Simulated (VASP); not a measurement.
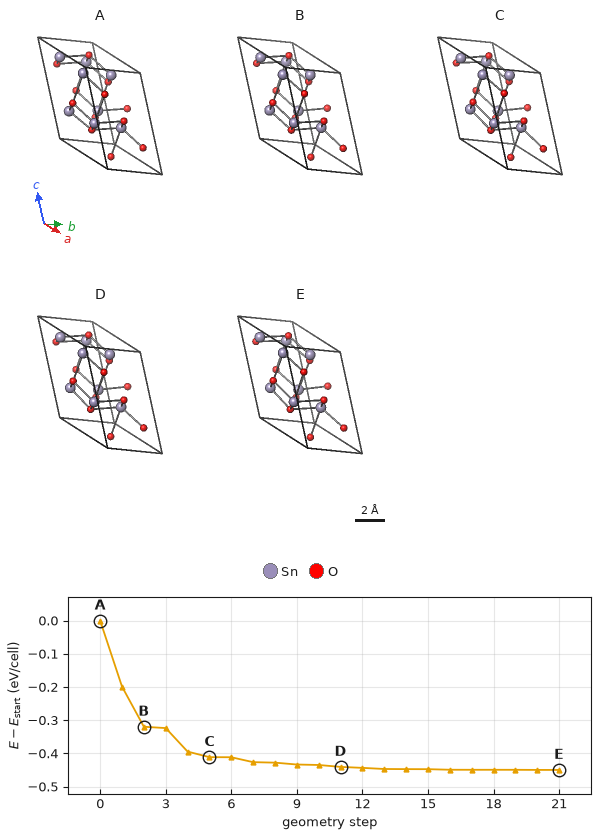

Frames of a relaxation of a defect cell of composition Sn$_{8}$O$_{7}$, marked on the history of the run. Style: ball-and-stick. Shown: the cell of the calculation, slightly off an axis.

The run lets the atoms move in a fixed cell.

Computed with Kohn-Sham DFT of a periodic cell, PBE, VASP PAW PBE potentials, recommended (VASP).

Input file:
```
PREC     = Normal         # precision mode
ENCUT    = 450            # plane-wave cutoff, eV
EDIFF    = 1E-6           # SCF threshold, eV
ISMEAR   = 0              # smearing method
SIGMA    = 0.02           # smearing width, eV
LREAL    = Auto         
LASPH    = T              # aspherical terms in the spheres
NELM     = 150            # most SCF steps
ALGO     = Normal         # electronic algorithm
ISIF     = 2              # what is computed and relaxed
LWAVE    = F              # write WAVECAR
LCHARG   = F              # write CHGCAR
ISPIN    = 2              # spin polarisation
MAGMOM   = 0.25 0 0 0.25 0 0.25 0 0.25 0 0 0 0 0 0 0 # initial moments
LORBIT   = 11             # projections on sites
GGA      = PE             # functional
IBRION   = 2              # ionic algorithm
NSW      = 70             # ionic steps
EDIFFG   = -0.025         # ionic threshold
AMIX     = 0.2          
BMIX     = 1E-4         
AMIX_MAG = 0.8          
BMIX_MAG = 1E-4         
ICORELEVEL= 1            
NELECT   = 153.0        
ISYM     = 0            
KPAR     = 4
```

Launched with:
```bash
cat potpaw_PBE.64/Sn_d/POTCAR potpaw_PBE.64/O/POTCAR > POTCAR
mpirun -np 4 vasp_std > vasp.out
```

**Describe the path.**

Over 21 geometry steps the energy falls by 0.450 eV per cell of the calculation. Largest force component: 1 eV/Å at the start, 0.016 eV/Å at the end. A Sn atom moves most: 0.20 Å roughly along [2 1 3]. Largest moves by element: Sn 0.20 Å, O 0.17 Å. The cell doesn't change. Some distances before and after: O–Sn 2.362 → 2.183 Å, O–Sn 2.304 → 2.222 Å, O–Sn 2.266 → 2.185 Å, O–Sn 2.256 → 2.328 Å. Among the angles between lasting bonds that change: Sn–O–Sn 102.8° → 114.8°, Sn–O–Sn 101.6° → 113.2°, Sn–O–Sn 102.5° → 114.1°. From step 0 to 2: a Sn atom moves most (0.11 Å), energy −0.320 eV per cell of the calculation. From step 2 to 5: a Sn atom moves most (0.09 Å), energy −91.6 meV per cell of the calculation. From step 5 to 11: Sn atoms move most (0.05 Å), energy −29.3 meV per cell of the calculation. From step 11 to 21: an O atom moves most (0.07 Å), energy −9.2 meV per cell of the calculation.

Limits of the set-up: the periodic images lie only 7.4 Å apart, so the values are limited by the cell's size.

Timing: the PBE relaxation behind this (15 atoms in its input) took 34 min of wall time on 4 MPI ranks of Intel Xeon 6975P-C (Granite Rapids). The host was shared with other jobs, which can slow a run.
